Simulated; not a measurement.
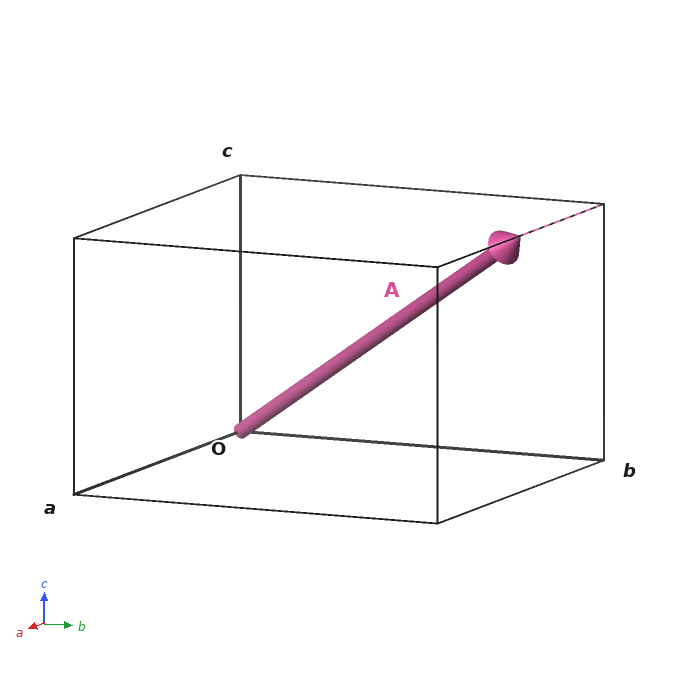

The arrow starts at a corner of the unit cell and ends on its surface; where a tip isn't a corner, dashed lines run from it parallel to the axes. Crystal: GeO2, a calculation's input that goes back to an entry of the Crystallography Open Database (an earlier step may have relaxed or displaced it). Symmetry computed with spglib at a tolerance of 0.002 Å; standard conventional cell.

a = 4.395 Å, b = 4.395 Å, c = 2.860 Å, α = 90.00°, β = 90.00°, γ = 90.00°.

Index the direction.

Answer. Arrow A runs from (0, 0, 0) to (1/2, 1, 1), so [1 2 2].

How long is the vector ua + vb + wc?

Answer. 11.371 Å.

Time and hardware: the run behind this took 41 s (wall time) on 2 threads of Intel Xeon Platinum 8488C (Sapphire Rapids). Shared host; development build.
